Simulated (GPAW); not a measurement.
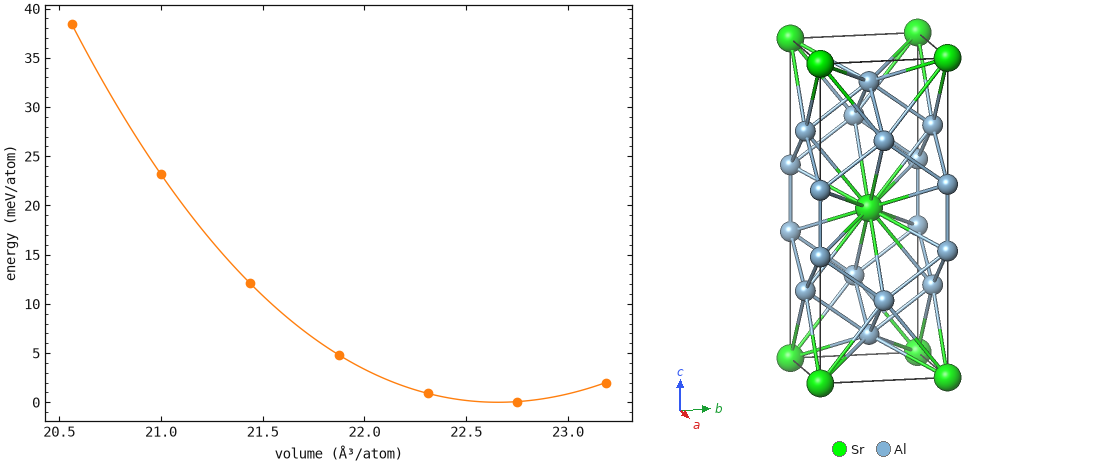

Plotted: energy against volume for SrAl₄, space group I4/mmm (No. 139). The conventional cell is drawn beside the plot.

Starting cell:
```cif
data_structure
_symmetry_space_group_name_H-M 'P 1'
_symmetry_Int_Tables_number 1
_cell_length_a 6.3702
_cell_length_b 6.3702
_cell_length_c 6.3702
_cell_angle_alpha 139.186
_cell_angle_beta 139.186
_cell_angle_gamma 59.092
_cell_volume 109.37
loop_
_atom_site_label
_atom_site_type_symbol
_atom_site_fract_x
_atom_site_fract_y
_atom_site_fract_z
_atom_site_occupancy
Sr1 Sr 0.00000 0.00000 0.00000 1
Al1 Al 0.60428 0.60428 0.00000 1
Al2 Al 0.39572 0.39572 0.00000 1
Al3 Al 0.25000 0.75000 0.50000 1
Al4 Al 0.75000 0.25000 0.50000 1
```

Computed with GPAW 26.7.0: PAW DFT in plane waves, on a grid or in atomic orbitals, no spin polarisation; energies at scaled volumes of the given cell, shape and fractions fixed, counted from the fit's minimum, third-order Birch-Murnaghan fit. Level: PBE.

- k mesh: 5×5×5
- occupations: Fermi–Dirac
- smearing width: 0.05 eV
- potentials: PAW data sets made by gpaw setup for the functional
- wave cutoff: 600 eV
- program settings: basis pw

What equilibrium volume and bulk modulus follow from the curve?

A third-order Birch–Murnaghan fit gives V0 = 22.66 Å³/atom, B0 = 53.8 GPa and B′ = 4.2.

Limits of the calculation: coarse k mesh; shape and atomic fractions are frozen while scaling, which makes layered, chain and framework solids too stiff.

The computed values:

```
volume (Å³/atom)  energy (meV/atom)
           20.56              38.44
           21.00              23.21
           21.44              12.13
           21.87               4.81
           22.31               0.91
           22.75               0.06
           23.19               2.00
```

The PBE equation of state behind this (5 atoms in its input) needed 3.2 min of wall time on one thread of AMD EPYC 7B13 (Zen 3). The host was shared, so the time is rough.
